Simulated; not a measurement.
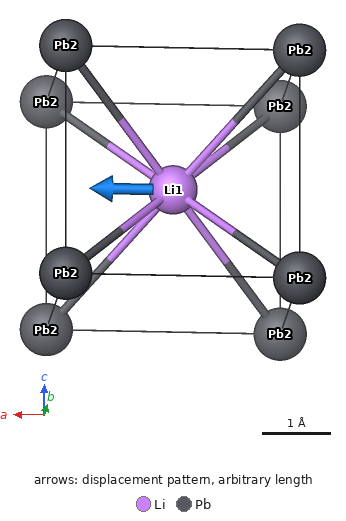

The lowest optical mode of a crystal of LiPb, space group Pm-3m (No. 221), at the zone centre. The blue arrows give the relative displacements of the atoms. The picture is a ball-and-stick view of the cell of the calculation, seen from a free direction.

Computed with an electronic-structure code, DFT LDA, scalar-relativistic, plane waves, PAW. Settings: plane-wave cutoff 420 eV; k-point mesh 12 × 12 × 12; occupations fermi dirac; smearing width 0.15 eV; no spin polarisation.

The frequencies depend somewhat on the k-mesh and the smearing.

Q: Is this crystal at a minimum with respect to the drawn distortion?

A: Yes: this softest mode has a real frequency, and so have all others here. That speaks for this wave vector alone: the rest of the zone wasn't checked in this run. This is the T₁u mode (triply degenerate; one member of the set is drawn) at 7.71 THz, the only optical level, infrared-active by symmetry. The Pb atoms hardly move; the Li sublattice moves as a whole against them, along a; the kinetic energy is shared as Li 97 %, Pb 3 %. The crystal is a metal, so free carriers screen the infrared response.

A run of the LDA phonon calculation behind this took 26 s of wall time on one thread of Arm Neoverse V1, with a peak memory of 0.58 GiB. Command: `dft run input.yaml --threads 1 --pin off --max-ram 3072MiB --backend cpu --events-out ev --progress --plain --runs-dir out`. The host was shared with other jobs. The program was a development build.
